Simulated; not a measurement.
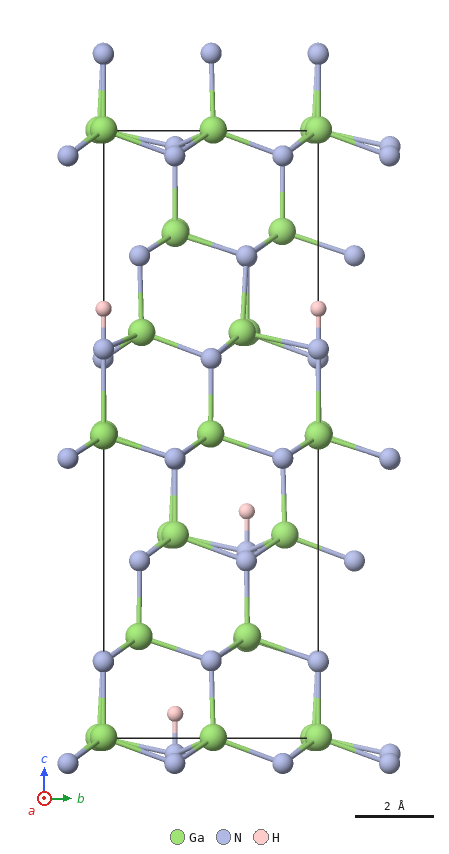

Shown here is a ball-and-stick view of the crystal, taken along the a axis. The parallelepiped is the conventional unit cell. A few atoms beyond the faces are included.

The cell measures a = 6.43 Å, b = 6.43 Å, c = 15.76 Å, α = 90.00°, β = 90.00°, γ = 120.00°.

The composition is Ga8HN8.

Give the crystal system and centring.

Rhombohedral (trigonal R) lattice; the crystal system is trigonal.

What are the neighbours of H?

Each H has one N at about 1.0 Å.

What surrounds each Ga atom?

Four N in a distorted tetrahedral arrangement at about 1.9 to 2.2 Å.

How do the bonded atoms link up through the crystal?

The bonds build a three-dimensional framework.

It goes back to a structure listed in the Materials Project, repeated into a supercell with a point defect put in. Later steps of the study changed the cell or its atoms. It was the input of a calculation with the program.

Run time: a run of the PBE path search behind this (17 atoms in its input) took 1.8 min (wall time) on 4 threads of Intel Xeon 6975P-C (Granite Rapids), with a peak memory of 1.4 GiB. The host was shared with other jobs. The program was a development build.
